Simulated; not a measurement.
System: Ru.

```cif
data_structure
_symmetry_space_group_name_H-M 'P 1'
_symmetry_Int_Tables_number 1
_cell_length_a 5.4019
_cell_length_b 8.5412
_cell_length_c 2.7055
_cell_angle_alpha 80.913
_cell_angle_beta 119.958
_cell_angle_gamma 108.435
_cell_volume 102.60
loop_
_atom_site_label
_atom_site_type_symbol
_atom_site_fract_x
_atom_site_fract_y
_atom_site_fract_z
_atom_site_occupancy
Ru1 Ru 0.39583 0.12500 0.33340 1
Ru2 Ru 0.64583 0.62500 0.33340 1
Ru3 Ru 0.89583 0.12500 0.33340 1
Ru4 Ru 0.14583 0.62500 0.33340 1
Ru5 Ru 0.35417 0.37500 0.66660 1
Ru6 Ru 0.60417 0.87500 0.66660 1
Ru7 Ru 0.85417 0.37500 0.66660 1
Ru8 Ru 0.10417 0.87500 0.66660 1
```

Space group P6₃/mmc; a cell that goes back to a database of computed crystals (as listed there, or changed since), not necessarily the ambient phase; computed pressure about 10 GPa in this cell; computed without spin polarisation.

Method: DFT LDA, scalar-relativistic, plane waves, PAW.

**What can the converged valence pseudo-density and electron localisation function tell about the bonding?**

Ru–Ru (2.70 Å): the density is about 0.39 e/Å³ at the midpoint; the ELF is about 0.30 at the midpoint.

**Metal or insulator at this level of theory?**

It is metallic or semimetallic at this level of theory: no gap opens.

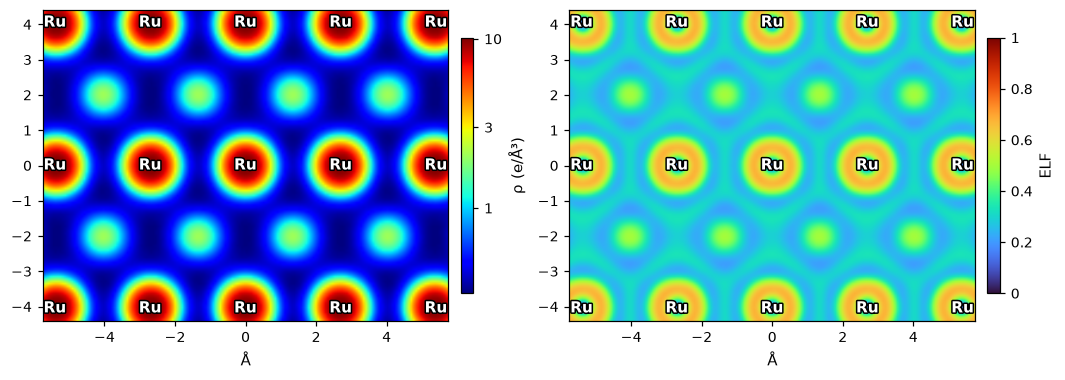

Computed valence pseudo-density and electron localisation function on the (001) plane of the calculation cell, in this order. Atoms just off the plane (Ru, 0.8 Å away) can leave unmarked features too.

The density is the valence pseudo-density of a PAW calculation; it isn't the true density close to the nuclei.

The LDA cell relaxation behind this (8 atoms in its input) took 90 s of wall time on 8 threads of Arm Neoverse V2, with a peak memory of 1.7 GiB. Launch command: `dft run input.yaml --threads 8 --pin off --max-ram 20480MiB --backend cpu --events-out ev --progress --plain --runs-dir out`. The host was shared, and the program was a development build.
